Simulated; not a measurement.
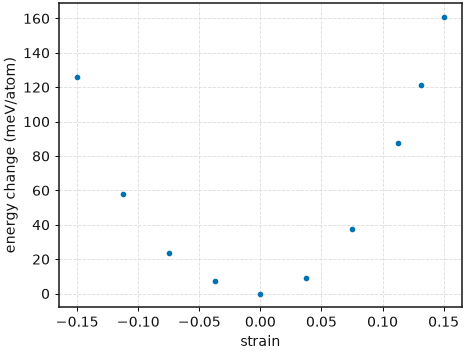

The picture above shows the energy change against strain.

Computed with an electronic-structure code: homogeneous strain of a crystal along one Voigt pattern with engineering shear, fractional coordinates fixed, by plane-wave density functional theory with PAW datasets, free energies less that of the undisturbed cell, pressure positive in compression; scalar-relativistic. Level: PBEsol, no spin polarisation.

For which of these solids was it computed?
A. Ta, Fm-3m (No. 225), 18.2 Å³/atom, strain pattern [0, 0, 1, 0, 0, 0]
B. Al, P6_3/mmc (No. 194), 16.7 Å³/atom, strain pattern [1, 1, 0, 0, 0, 0]
C. Pt, Im-3m (No. 229), 15.9 Å³/atom, strain pattern [1, 0, 0, 0, 0, 0]

Answer. A, Ta: energy change from 0 meV/atom to 161 meV/atom. The others give: Pt, energy change from −18.64 meV/atom to 24.59 meV/atom; Al, energy change from 0 meV/atom to 287 meV/atom.

For Al, limits of the calculation: reference crystal is not relaxed.

For Pt, limits of the calculation: reference crystal is not relaxed.

Timing: 30 of the runs behind this (PBEsol single point) took 2.4 to 29 s of wall time each (median 18 s), on 1 to 2 threads of various AMD EPYC and Intel Xeon processors. The hosts were shared with other jobs. The program was a development build.
